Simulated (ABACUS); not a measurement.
Band-structure run, with input and output: Nb

- system: Nb (Im-3m, 1 atom in the cell)
- method: Kohn-Sham DFT of a periodic cell, r2SCAN, SG15 ONCV 1.2 PBE, no spin polarisation (ABACUS 3.10.1)

The structure derives from an entry of the Crystallography Open Database. It belongs to a series of runs on one base structure; here: bands on the converged density.

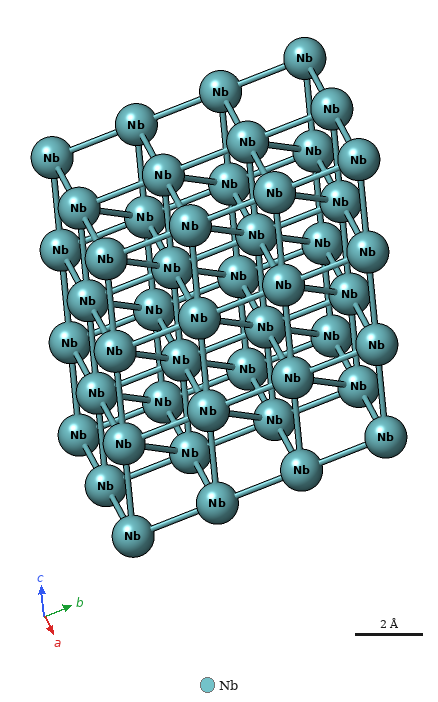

Fig. 1: The structure (ball-and-stick view of the cell of the calculation, repeated 2 × 3 × 3, seen at an oblique angle).

## Key numbers

```csv
quantity,value
outcome,converged
space group (tolerance 0.01 Å),Im-3m (229)
electrons treated,13
Fermi energy of the self-consistent step,17.331 eV
hardware,"4 threads of AMD EPYC (Zen 5), 16 GiB of memory available, shared host"
wall time,6 s (CPU time 24 s)
peak memory,0.36 GiB
```

## Input
```
INPUT_PARAMETERS
suffix              Nb
calculation         nscf
basis_type          pw
pseudo_dir          ./
symmetry            -1
dft_functional      MGGA_X_R2SCAN+MGGA_C_R2SCAN
ecutwfc             95.0
pseudo_rcut         10
nspin               1
nbands              17
ks_solver           dav
smearing_method     fd
smearing_sigma      0.00367493
scf_thr             1e-08
scf_nmax            100
mixing_type         broyden
mixing_beta         0.7
mixing_tau          1
init_chg            file
pw_diag_thr         1e-07
out_band            1
kpar                4
```

## File STRU
```
ATOMIC_SPECIES
Nb 92.9064 Nb_ONCV_PBE-1.2.upf

LATTICE_CONSTANT
1.8897261246

LATTICE_VECTORS
1.6639500000 1.6639500000 1.6639500000
-1.6639500000 1.6639500000 1.6639500000
-1.6639500000 -1.6639500000 1.6639500000

ATOMIC_POSITIONS
Direct

Nb
0.0
1
0.0000000000 0.0000000000 0.0000000000 1 1 1
```

## File KPT
```
K_POINTS
8
Line
0.00000000 0.00000000 0.00000000 10 // G
-0.50000000 -0.50000000 -0.50000000 10 // H
0.00000000 0.00000000 -0.50000000 10 // N
0.00000000 0.00000000 0.00000000 10 // G
-0.25000000 0.25000000 -0.25000000 10 // P
-0.50000000 -0.50000000 -0.50000000 1 // H
-0.25000000 0.25000000 -0.25000000 10 // P
0.00000000 0.00000000 -0.50000000 1 // N
```

Command:
```bash
OMP_NUM_THREADS=1 mpirun -np 4 abacus > log
```

## Log
```
ABACUS v3.10.1

               Atomic-orbital Based Ab-initio Computation at UStc

 ------------------------------------------------------------------------------------

 READING GENERAL INFORMATION
                           global_out_dir = OUT.Nb/
                           global_in_card = INPUT
                               pseudo_dir = ./
                              orbital_dir =
                                    DSIZE = 4
                                    GSIZE = 1

 READING UNITCELL INFORMATION
                                    ntype = 1
                  lattice constant (Bohr) = 1.88973
              lattice constant (Angstrom) = 1

 READING ATOM TYPE 1
                               atom label = Nb
                      L=0, number of zeta = 1
                      L=1, number of zeta = 1
                      L=2, number of zeta = 1
             number of atom for this type = 1

                        TOTAL ATOM NUMBER = 1
DIRECT COORDINATES
    atom                   x                   y                   z     mag                  vx                  vy                  vz
taud_Nb1            0.0000000000        0.0000000000        0.0000000000  0.0000        0.0000000000        0.0000000000        0.0000000000

                          Volume (Bohr^3) = 124.359
                             Volume (A^3) = 18.4281

 Lattice vectors: (Cartesian coordinate: in unit of a_0)
             +1.66395            +1.66395            +1.66395
             -1.66395            +1.66395            +1.66395
             -1.66395            -1.66395            +1.66395
 Reciprocal vectors: (Cartesian coordinate: in unit of 2 pi/a_0)
             +0.30049                  -0            +0.30049
             -0.30049            +0.30049                  -0
                   +0            -0.30049            +0.30049
 The esolver type has been set to : ksdft_pw

                PAO radial cut off (Bohr) = 10

 Read in pseudopotential file is Nb_ONCV_PBE-1.2.upf
                     pseudopotential type = NC
          exchange-correlation functional = PBE
                 nonlocal core correction = 0
                        valence electrons = 13
                                     lmax = 2
                           number of zeta = 0
                     number of projectors = 6
                           L of projector = 0
                           L of projector = 0
                           L of projector = 1
                           L of projector = 1
                           L of projector = 2
                           L of projector = 2
 XC functional updated to : MGGA_X_R2SCAN+MGGA_C_R2SCAN
          exchange-correlation functional = MGGA_X_R2SCAN+MGGA_C_R2SCAN
     initial pseudo atomic orbital number = 0

 SETUP THE ELECTRONS NUMBER
            electron number of element Nb = 13
      total electron number of element Nb = 13
            AUTOSET number of electrons:  = 13
                           occupied bands = 7
                                   NBANDS = 17
                                   NLOCAL = 9

%%%%%%%%%%%%%%%%%%%%%%%%%%%%%%%%%%%%%%%%%%%%%%%%%%%%%%%%%%%%%%%%%%%%%%%%%%%%%%%%%%%%%%%%%%%%%%%%%%%%%%%%%%
 Warning: the number of valence electrons in pseudopotential > 5 for Nb: [Kr] 4d4 5s1
 Pseudopotentials with additional electrons can yield (more) accurate outcomes, but may be less efficient.
 If you're confident that your chosen pseudopotential is appropriate, you can safely ignore this warning.
%%%%%%%%%%%%%%%%%%%%%%%%%%%%%%%%%%%%%%%%%%%%%%%%%%%%%%%%%%%%%%%%%%%%%%%%%%%%%%%%%%%%%%%%%%%%%%%%%%%%%%%%%%

 SETUP THE PLANE WAVE BASIS
 energy cutoff for charge/potential (unit:Ry) = 380
            fft grid for charge/potential = [ 36, 36, 36 ]
                        fft grid division = [ 1, 1, 1 ]
        big fft grid for charge/potential = [ 36, 36, 36 ]
                                     nbxx = 46656
                                     nrxx = 46656

 SETUP PLANE WAVES FOR CHARGE/POTENTIAL
                    number of plane waves = 15587
                         number of sticks = 841

 PARALLEL PW FOR CHARGE/POTENTIAL
     PROC   COLUMNS(POT)             PW
        1            841          15587
 --------------- sum -------------------
        1            841          15587
                            number of |g| = 176
                                  max |g| = 34.1312
                                  min |g| = 0

----------- Double Check Mixing Parameters Begin ------------
mixing_type: broyden
mixing_beta: 0.7
mixing_gg0: 1
mixing_gg0_min: 0.1
mixing_ndim: 8
----------- Double Check Mixing Parameters End ------------

 SETUP K-POINTS
                                    nspin = 1
                                   nkstot = 62
K-POINTS DIRECT COORDINATES
 KPOINTS    DIRECT_X    DIRECT_Y    DIRECT_Z  WEIGHT
       1  0.00000000  0.00000000  0.00000000  1.0000
       2 -0.05000000 -0.05000000 -0.05000000  1.0000
       3 -0.10000000 -0.10000000 -0.10000000  1.0000
       4 -0.15000000 -0.15000000 -0.15000000  1.0000
       5 -0.20000000 -0.20000000 -0.20000000  1.0000
       6 -0.25000000 -0.25000000 -0.25000000  1.0000
       7 -0.30000000 -0.30000000 -0.30000000  1.0000
       8 -0.35000000 -0.35000000 -0.35000000  1.0000
       9 -0.40000000 -0.40000000 -0.40000000  1.0000
      10 -0.45000000 -0.45000000 -0.45000000  1.0000
      11 -0.50000000 -0.50000000 -0.50000000  1.0000
      12 -0.45000000 -0.45000000 -0.50000000  1.0000
      13 -0.40000000 -0.40000000 -0.50000000  1.0000
      14 -0.35000000 -0.35000000 -0.50000000  1.0000
      15 -0.30000000 -0.30000000 -0.50000000  1.0000
      16 -0.25000000 -0.25000000 -0.50000000  1.0000
      17 -0.20000000 -0.20000000 -0.50000000  1.0000
      18 -0.15000000 -0.15000000 -0.50000000  1.0000
      19 -0.10000000 -0.10000000 -0.50000000  1.0000
      20 -0.05000000 -0.05000000 -0.50000000  1.0000
      21  0.00000000  0.00000000 -0.50000000  1.0000
      22  0.00000000  0.00000000 -0.45000000  1.0000
      23  0.00000000  0.00000000 -0.40000000  1.0000
      24  0.00000000  0.00000000 -0.35000000  1.0000
      25  0.00000000  0.00000000 -0.30000000  1.0000
      26  0.00000000  0.00000000 -0.25000000  1.0000
      27  0.00000000  0.00000000 -0.20000000  1.0000
      28  0.00000000  0.00000000 -0.15000000  1.0000
      29  0.00000000  0.00000000 -0.10000000  1.0000
      30  0.00000000  0.00000000 -0.05000000  1.0000
[... 32 further k points ...]

           k-point number in this process = 16
       minimum distributed K point number = 15

[... K-POINTS CARTESIAN COORDINATES: 16 rows ...]

[... K-POINTS DIRECT COORDINATES: 16 rows ...]

 SETUP PLANE WAVES FOR WAVE FUNCTIONS
     energy cutoff for wavefunc (unit:Ry) = 95
              fft grid for wave functions = [ 36, 36, 36 ]
                    number of plane waves = 2587
                         number of sticks = 261

 PARALLEL PW FOR WAVE FUNCTIONS
     PROC   COLUMNS(POT)             PW
        1            261           2587
 --------------- sum -------------------
        1            261           2587

 SETUP NONLOCAL PSEUDOPOTENTIALS IN PLANE WAVE BASIS
 Nb non-local projectors:
 projector 1 L=0
 projector 2 L=0
 projector 3 L=1
 projector 4 L=1
 projector 5 L=2
 projector 6 L=2
      TOTAL NUMBER OF NONLOCAL PROJECTORS = 18

 Init Non-Local PseudoPotential table :
 Init Non-Local-Pseudopotential done.

                                     npwx = 1961

 -------------------------------------------
 NONSELF-CONSISTENT
 -------------------------------------------
                                 init_chg = file
 try to read charge from file
 Read in the charge density: OUT.Nb//Nb-CHARGE-DENSITY.restart
 try to read kinetic energy density from file
 Read in the kinetic energy density: OUT.Nb//Nb-TAU-DENSITY.restart

 PW ALGORITHM --------------- ION=   1  ELEC=   1--------------------------------
 k(1/62) Iter steps (avg)=17 threshold=1e-07
 k(2/62) Iter steps (avg)=17 threshold=1e-07
 k(3/62) Iter steps (avg)=15 threshold=1e-07
 k(4/62) Iter steps (avg)=16 threshold=1e-07
 k(5/62) Iter steps (avg)=23 threshold=1e-07
 k(6/62) Iter steps (avg)=19 threshold=1e-07
 k(7/62) Iter steps (avg)=22 threshold=1e-07
 k(8/62) Iter steps (avg)=15 threshold=1e-07
 k(9/62) Iter steps (avg)=17 threshold=1e-07
 k(10/62) Iter steps (avg)=26 threshold=1e-07
 k(11/62) Iter steps (avg)=17 threshold=1e-07
 k(12/62) Iter steps (avg)=30 threshold=1e-07
 k(13/62) Iter steps (avg)=25 threshold=1e-07
 k(14/62) Iter steps (avg)=20 threshold=1e-07
 k(15/62) Iter steps (avg)=17 threshold=1e-07
 k(16/62) Iter steps (avg)=16 threshold=1e-07
[... levels at 16 k points of this process ...]

 Density error is 0.00000000000
                          Error Threshold = 1.00000000000e-07
----------------------------------------------------------
     Energy           Rydberg                 eV
----------------------------------------------------------
 E_KohnSham     -114.2164769905      -1553.9948925569
 E_KS(sigma->0) -114.2157005877      -1553.9843290546
 E_Harris       -114.2164769905      -1553.9948925569
 E_band         -6.2408609803        -84.9112697585
 E_one_elec     -17.8226962738       -242.4902230476
 E_Hartree      15.1550467126        206.1949887480
 E_xc           -13.7498348791       -187.0761009149
 E_Ewald        -97.7974397446       -1330.6024303378
 E_entropy(-TS) -0.0015528056        -0.0211270046
 E_descf        0.0000000000         0.0000000000
 E_exx          0.0000000000         0.0000000000
 E_Fermi        1.3162147656         17.9080206033
----------------------------------------------------------

 charge density convergence is achieved
 final etot is -1553.9948926 eV
 EFERMI = 17.908020603 eV

 STATE ENERGY(eV) AND OCCUPATIONS    NSPIN == 1
 1/16 kpoint (Cartesian) = 0.0000 0.0000 0.0000 (1961 pws)
       1       -39.0785      0.0322581
       2       -13.5047      0.0322581
       3       -13.5047      0.0322581
       4       -13.5047      0.0322581
       5        11.1383      0.0322581
       6        17.9094      0.0159071
       7        17.9094      0.0159071
       8        17.9094      0.0159071
       9        20.9433    1.39576e-28
      10        20.9433    1.39576e-28
      11        32.3778        0.00000
      12        32.3778        0.00000
      13        32.3778        0.00000
      14        43.2418        0.00000
      15        43.2418        0.00000
      16        46.7232        0.00000
      17        46.7232        0.00000

 2/16 kpoint (Cartesian) = 0.0000 0.0000 -0.030049 (1941 pws)
       1       -39.0671      0.0322581
       2       -13.5536      0.0322581
       3       -13.5259      0.0322581
       4       -13.5259      0.0322581
       5        11.3495      0.0322581
       6        17.8834      0.0200201
       7        17.8834      0.0200201
       8        18.0040     0.00412309
       9        20.6224    8.54489e-26
      10        21.0505    1.63342e-29
      11        32.6598        0.00000
      12        32.7426        0.00000
      13        32.7426        0.00000
      14        41.1616        0.00000
      15        43.6144        0.00000
      16        46.4448        0.00000
      17        46.4448        0.00000

 3/16 kpoint (Cartesian) = 0.0000 0.0000 -0.060098 (1949 pws)
       1       -39.0343      0.0322581
       2       -13.6868      0.0322581
       3       -13.5878      0.0322581
       4       -13.5878      0.0322581
       5        11.9502      0.0322581
       6        17.8425      0.0254042
       7        17.8425      0.0254042
       8        18.2847    1.72448e-05
       9        19.7884    1.49851e-18
      10        21.3477    4.28362e-32
      11        33.3697        0.00000
      12        33.7727        0.00000
      13        33.7727        0.00000
      14        38.0646        0.00000
      15        44.7326        0.00000
      16        45.4355        0.00000
      17        45.4355        0.00000

 4/16 kpoint (Cartesian) = 0.0000 0.0000 -0.090147 (1950 pws)
       1       -38.9845      0.0322581
       2       -13.8697      0.0322581
       3       -13.6851      0.0322581
       4       -13.6851      0.0322581
       5        12.8423      0.0322581
       6        17.8721      0.0216915
       7        17.8721      0.0216915
       8        18.6908    5.11950e-09
       9        18.7410    1.87672e-09
      10        21.7519    1.32225e-35
      11        34.2572        0.00000
      12        35.2563        0.00000
      13        35.2563        0.00000
      14        35.3351        0.00000
      15        43.7313        0.00000
      16        43.7313        0.00000
      17        46.5738        0.00000

 5/16 kpoint (Cartesian) = 0.0000 0.0000 -0.12020 (1950 pws)
       1       -38.9237      0.0322581
       2       -14.0599      0.0322581
       3       -13.8094      0.0322581
       4       -13.8094      0.0322581
       5        13.8540      0.0322581
       6        17.5325      0.0322404
       7        18.0596     0.00148512
       8        18.0596     0.00148512
       9        19.3539    8.90561e-15
      10        22.1210    8.22923e-39
      11        33.4464        0.00000
      12        35.1545        0.00000
      13        36.5761        0.00000
      14        36.5761        0.00000
      15        42.2084        0.00000
      16        42.2084        0.00000
      17        47.9763        0.00000

 6/16 kpoint (Cartesian) = 0.0000 0.0000 -0.15024 (1934 pws)
       1       -38.8592      0.0322581
       2       -14.2217      0.0322581
       3       -13.9490      0.0322581
       4       -13.9490      0.0322581
       5        14.7127      0.0322581
       6        16.4395      0.0322581
       7        18.4683    4.38321e-07
       8        18.4683    4.38321e-07
       9        20.0926    3.41706e-21
      10        22.3840    4.27618e-41
      11        32.7424        0.00000
      12        35.9944        0.00000
      13        36.1620        0.00000
      14        36.1620        0.00000
      15        42.6520        0.00000
      16        42.6520        0.00000
      17        46.3208        0.00000

[... levels at 10 further k points ...]

 --------------------------------------------
 !FINAL_ETOT_IS -1553.994892556922 eV
 --------------------------------------------

 Output bands in file: OUT.Nb/BANDS_1.dat
```
